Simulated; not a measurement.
Take the following structure.

```xyz
4
Lattice="2.4514 0.0000 0.0000 -1.2257 2.1230 0.0000 0.0000 0.0000 5.9911" Properties=species:S:1:pos:R:3 pbc="T T T"
C     0.0000    0.0000    4.4933
C     0.0000    0.0000    1.4978
C     0.0000    1.4153    1.4978
C     1.2257    0.7077    4.4933
```

Q: What would you see if this were drawn?

A: The element is carbon. Symmetry: P6_3/mmc (No. 194), primitive hexagonal lattice. Its structure type: graphite type. The cell holds four atoms. The C atoms are each bonded to three C in a trigonal planar arrangement at 1.42 Å. The contacts within bonding distance build C layers parallel to (001).

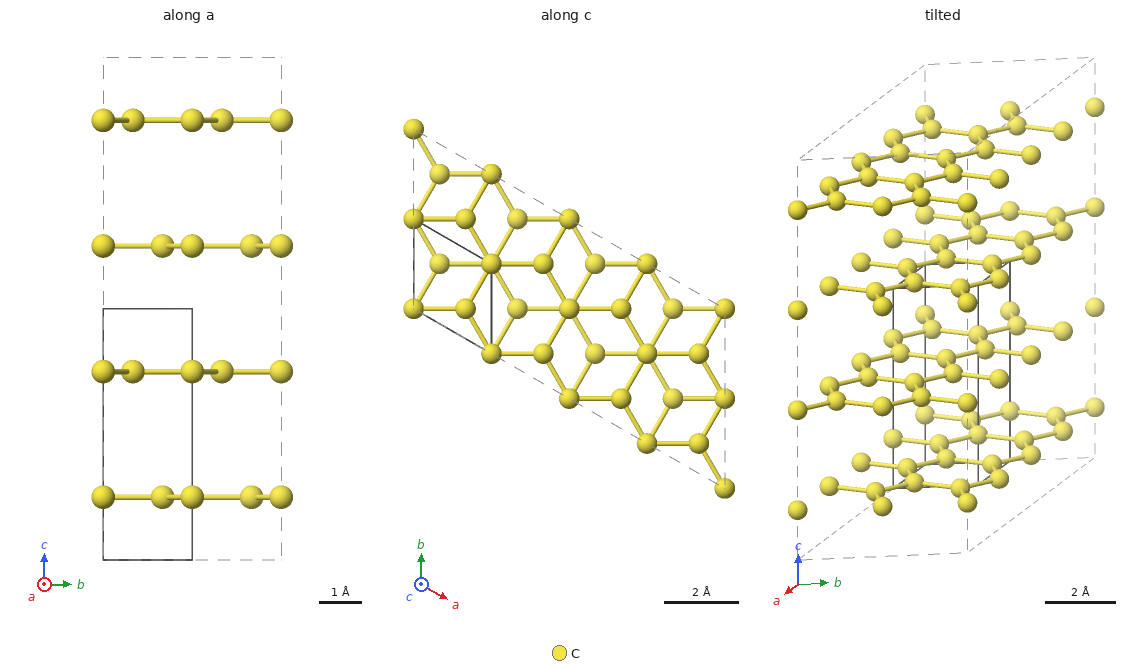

An orthographic ball-and-stick view of the structure, along the a axis, along the c axis and slightly off an axis. The solid box is one conventional unit cell, and 4×2×2 cells are shown. Colours: carbon yellow.

The structure comes from a structure listed in the Materials Project. It was relaxed with the program, DFT PBE+D3(BJ), scalar-relativistic, plane waves, PAW under a constraint or pressure on the cell, so some stress remains.

At this level of theory the cell isn't at rest (compressed, at 8 GPa), so its distances can differ from those at equilibrium, the more so the softer the solid.

Time and hardware: the run behind this (4 atoms in its input) took 41 s (wall time) on one thread of Arm Neoverse V2, with a peak memory of 0.37 GiB. Launch command: `dft run input.yaml --threads 1 --pin off --max-ram 2560MiB --backend cpu --events-out ev --progress --plain --runs-dir out`. The host was shared with other jobs. The program was a development build.
